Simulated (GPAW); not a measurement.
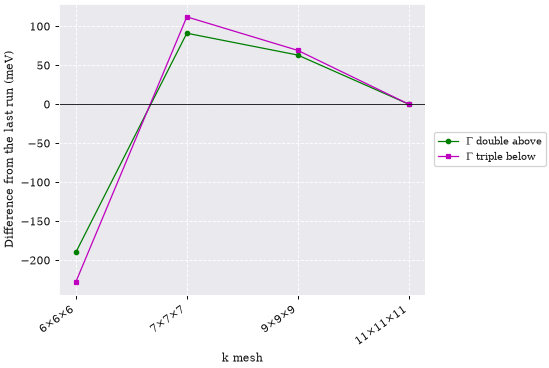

Levels of CsCl-type ZrOs, space group Pm-3m (No. 221), 2 atoms in the cell (cubic a = 3.263 Å), a metal, as the k mesh is raised at fixed smearing. Each is counted from the Fermi level of its run and named by k point, degeneracy (spin aside) and its side in the last run. Method: r2SCAN, GPAW PAW data sets (gpaw-data 1.2.1), no spin polarisation, no spin-orbit coupling, 600 eV cutoff, Fermi-Dirac smearing of 0.05 eV (GPAW 26.7.0).

### How do these levels converge with the mesh?

They move together: their mean lies up to 209 meV from that of the last run, and each level follows the mean within 19 meV. So it is mostly the Fermi level that moves: it is fixed by counting states on the mesh. The last step, from 9×9×9 to 11×11×11, still moves them by up to 69 meV.

| k mesh | Γ double above (eV) | Γ triple below (eV) |
| --- | --- | --- |
| 6×6×6 | 2.249 | −1.926 |
| 7×7×7 | 2.530 | −1.586 |
| 9×9×9 | 2.502 | −1.629 |
| 11×11×11 | 2.439 | −1.698 |

The PAW data sets were made with another functional. Spin-orbit coupling is left out, which matters for Os.

Timing: 4 timed runs behind this took 25 to 65 s of wall time each, on one thread of Arm Neoverse V2. The hosts were shared with other jobs, which can slow a run.
